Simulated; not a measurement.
The calculation's input:

```
crystal:
  lattice:
    - [4.2648321257, 0.0, 0.0]
    - [-2.1324160628, 3.6934529637, 0.0]
    - [0.0, 0.0, 17.999105]
  atoms:
    - { symbol: Ge, position: [0.0, 0.0, 0.332252] }
    - { symbol: Ge, position: [0.0, 0.0, 0.667748] }
    - { symbol: Sb, position: [0.33333333, 0.66666667, 0.112658] }
    - { symbol: Sb, position: [0.66666667, 0.33333333, 0.887342] }
    - { symbol: Te, position: [0.0, 0.0, 0.0] }
    - { symbol: Te, position: [0.33333333, 0.66666667, 0.790108] }
    - { symbol: Te, position: [0.66666667, 0.33333333, 0.209892] }
    - { symbol: Te, position: [0.33333333, 0.66666667, 0.411045] }
    - { symbol: Te, position: [0.66666667, 0.33333333, 0.588955] }
basis:
  ecutwfc: 420
kpoints:
  mp_grid: { grid: [12, 12, 2] }
hamiltonian:
  xc: pbesol
scf:
  occupations: { method: gaussian, width: 0.1 }
output:
  forces: true
  stress: true
  eigenvalues: true
  write_density: true
  write_potential: true
  elf: true
  volumetric_format: npy
relax:
  adjacent_minimum: "off"
  f_tol: 0.01
  max_steps: 40
```

Run with:

```sh
dft run input.yaml --threads 2 --pin off --max-ram 5120MiB --backend cpu --events-out ev --progress --plain --runs-dir out
```

Below, planes, directions and counts refer to the conventional cell (a = 4.26 Å, b = 4.26 Å, c = 18.00 Å, α = 90.00°, β = 90.00°, γ = 120.00°).

The fields are those of the run's last geometry, not of the input's.

Space group P-3m1; a cell that goes back to a database of computed crystals (as listed there, or changed since), not necessarily the ambient phase.

Theory: DFT PBEsol, scalar-relativistic, plane waves, PAW.

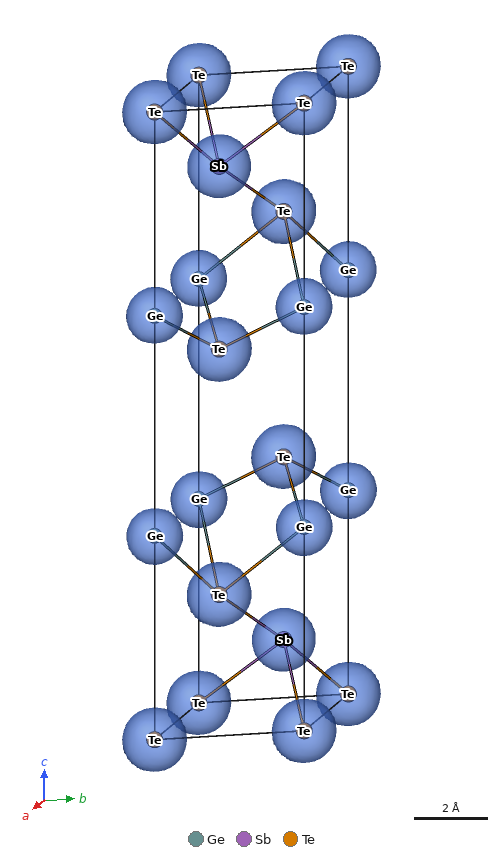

Ge2Sb2Te5. Isosurface of the valence electron density at 0.8 e/Å³ (blue), seen slightly off an axis. Sticks mark near contacts.

Core electrons are frozen (PAW), and the valence fields are smoothed inside the atomic spheres.

How is the density connected at this value?

At this value the density breaks into separate islands; it holds about 70 % of the electrons treated as valence (semicore included). It bridges none of the near contacts. It is pinched off along the sampled Ge–Te (2.83 Å), Sb–Te (3.01 Å), Sb–Te (3.17 Å) and Ge–Te (3.25 Å) contacts. On the grid the lowest density along these lines, outside the cores, is 0.33 e/Å³ (Ge–Te, 2.83 Å), 0.3 e/Å³ (Sb–Te, 3.01 Å), 0.23 e/Å³ (Sb–Te, 3.17 Å) and 0.16 e/Å³ (Ge–Te, 3.25 Å).

A run of the PBEsol relaxation behind this (9 atoms in its input) took 2.1 min of wall time on 2 threads of Arm Neoverse V2, with a peak memory of 1 GiB. The host was shared, so the time is rough. The program was a development build.
